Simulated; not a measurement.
GaSe

Input file:

```
crystal:
  lattice:
    - [1.8870902652, 1.0895120726, 8.7046986292]
    - [-1.8870902652, 1.0895120726, 8.7046986292]
    - [0.0, -2.1790241452, 8.7046986292]
  atoms:
    - { symbol: Se, position: [0.57597467, 0.57597467, 0.57597467] }
    - { symbol: Se, position: [0.75767237, 0.75767237, 0.75767237] }
    - { symbol: Ga, position: [0.95353952, 0.95353952, 0.95353952] }
    - { symbol: Ga, position: [0.04681344, 0.04681344, 0.04681344] }
hamiltonian:
  xc: pbe
  pseudopotentials: { kind: paw }
kpoints:
  mp_grid: { grid: [8, 8, 8] }
scf:
  occupations: { method: fermi_dirac, width: 0.05 }
output:
  forces: true
  stress: true
  eigenvalues: true
  write_density: true
  write_potential: true
  elf: true
  volumetric_format: npy
relax:
  f_tol: 0.01
  max_steps: 40
  cell: { stress_tol: 0.05 }
```

Launched as:

```sh
dft run input.yaml --threads 2 --pin off --max-ram 5632MiB --backend cpu --events-out ev --progress --plain --runs-dir out
```

Below, planes, directions and counts refer to the conventional cell (a = 3.82 Å, b = 3.82 Å, c = 27.31 Å, α = 90.00°, β = 90.00°, γ = 120.00°).

The fields are those of the run's last geometry, not of the input's.

Space group R3m; a structure from a database of computed crystals, not necessarily the ambient phase.

All numbers below come from Kohn-Sham DFT of a periodic cell, PBE, built-in PAW.

Core electrons are frozen (PAW), and the valence fields are smoothed inside the atomic spheres.

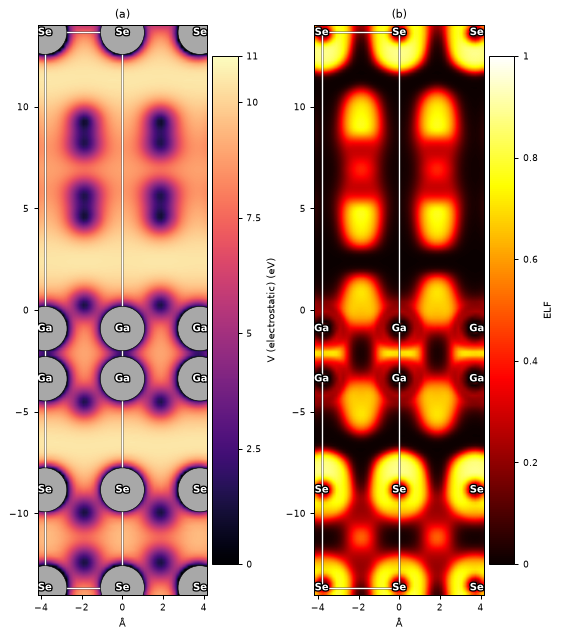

Figure 1. (a) electrostatic potential energy of an electron; (b) ELF on the (100) plane of the conventional cell. Grey discs cover the atomic cores in the potential map.

Question: What do the fields say about this system?

Answer: The plane passes through Se and Ga nuclei. Ga–Ga (2.47 Å): the ELF peaks at about 0.75 between the atoms. The ELF also peaks beside Se, away from the bonds: lone-pair regions. Outside the cores the potential energy rises away from the atoms and is highest about 2.4 Å from the nearest atoms; its zero is arbitrary.

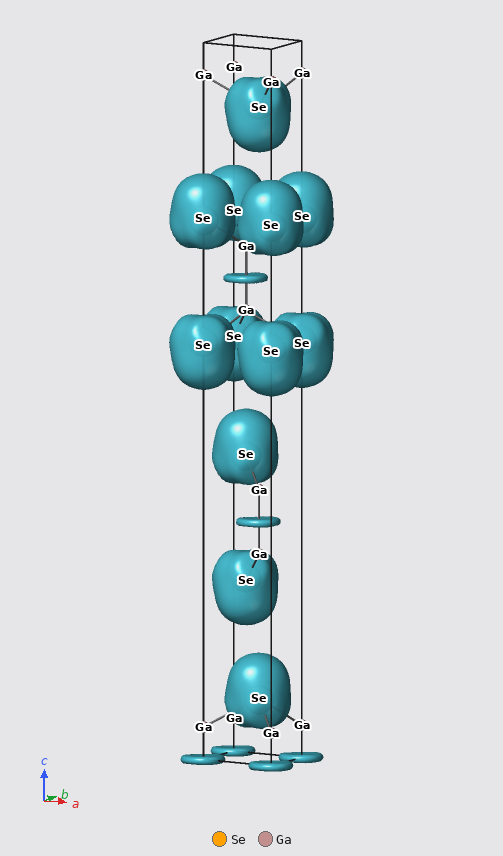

Figure 2. Isosurface of the ELF at 0.65 (cyan), seen at an oblique angle. Core shells and regions of very low density are left out. Sticks mark near contacts.

Question: Where are the electrons localised?

Answer: The surface consists of three regions between bonded Ga–Ga atoms (shared pairs) and six regions on Se in which the atom's valence shell and bonds are merged, counted in one cell of 12 atoms. Regions shared between cells count once. Along the contacts the grid gives the following. Ga–Se (2.50 Å): the ELF is about 0.70 at the midpoint.

Question: Does the calculation give a band gap?

Answer: It is gapped, with a Kohn–Sham gap of 1.4 eV on the k-point mesh (the band edges may lie off the mesh, which would make the gap smaller).
